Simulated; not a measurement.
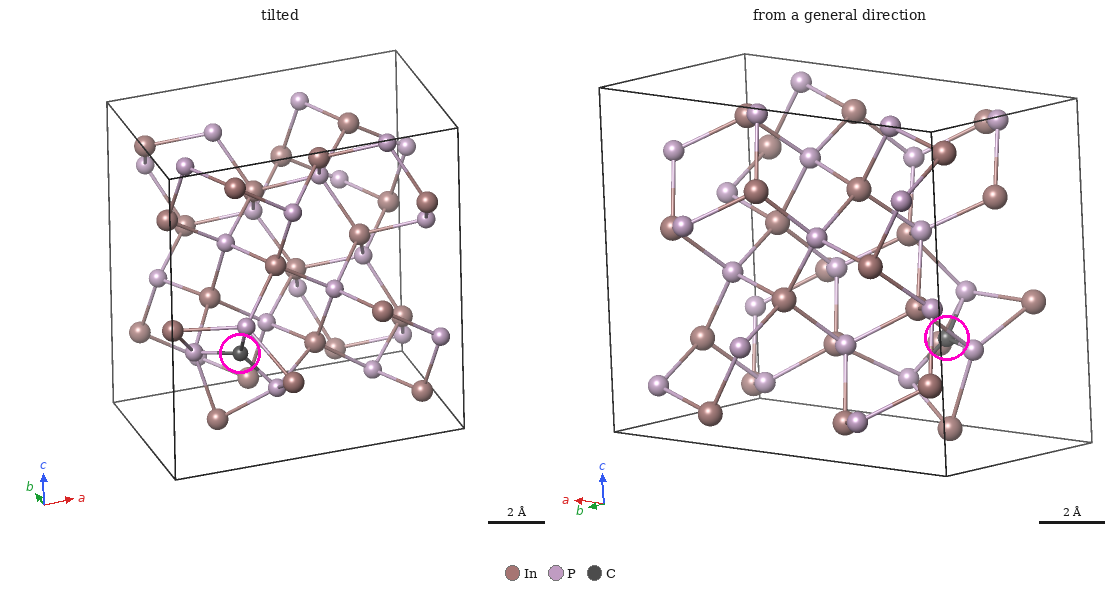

An orthographic ball-and-stick view of the structure, slightly off an axis and from a general direction. The parallelepiped is the supercell. The host is InP, in a cell of 48 sites, and the cell carries a charge of +2. A ring marks the defect's site.

Name the defect and give its surroundings.

An interstitial carbon atom. It is bonded to three P in a trigonal planar arrangement at about 1.9 Å.

The atoms were relaxed in the host's cell with DFT PBE, scalar-relativistic, plane waves, PAW.

Cost: the PBE relaxation behind this (49 atoms in its input) took 3.1 min (wall time) on 4 threads of AMD EPYC 7B13 (Zen 3), with a peak memory of 3.3 GiB. The machine was shared with other jobs. The program was a development build.
